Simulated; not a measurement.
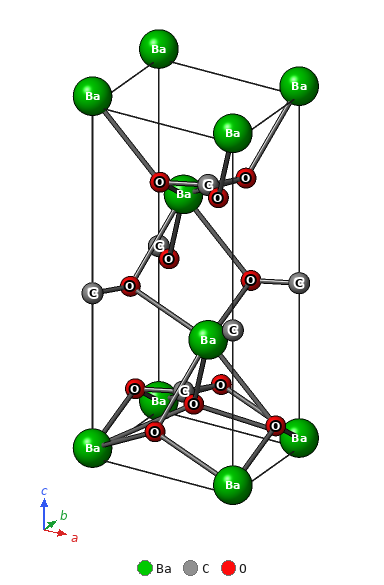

Ball-and-stick drawing of the structure, looking slightly off an axis. The edges of the conventional unit cell are marked.

The composition is BaCO$_{3}$.

> What lies around C?

Each C has three O in a trigonal planar arrangement.

> To which atoms is each O bonded?

Each O has three Ba and one C.

> What is the topology of the bonding, in broad terms?

With all bonds counted the structure is a three-dimensional framework. Leaving out the bonds to Ba, what remains is separate CO3 groups.

Its origin is a structure listed in the Materials Project. The cell was then strained or its atoms displaced on purpose. The program was used for an electronic-structure calculation on it.

Timing: the PBEsol single point behind this (5 atoms in its input) took 7 s (wall time) on one thread (processor not recorded). The program was a development build.
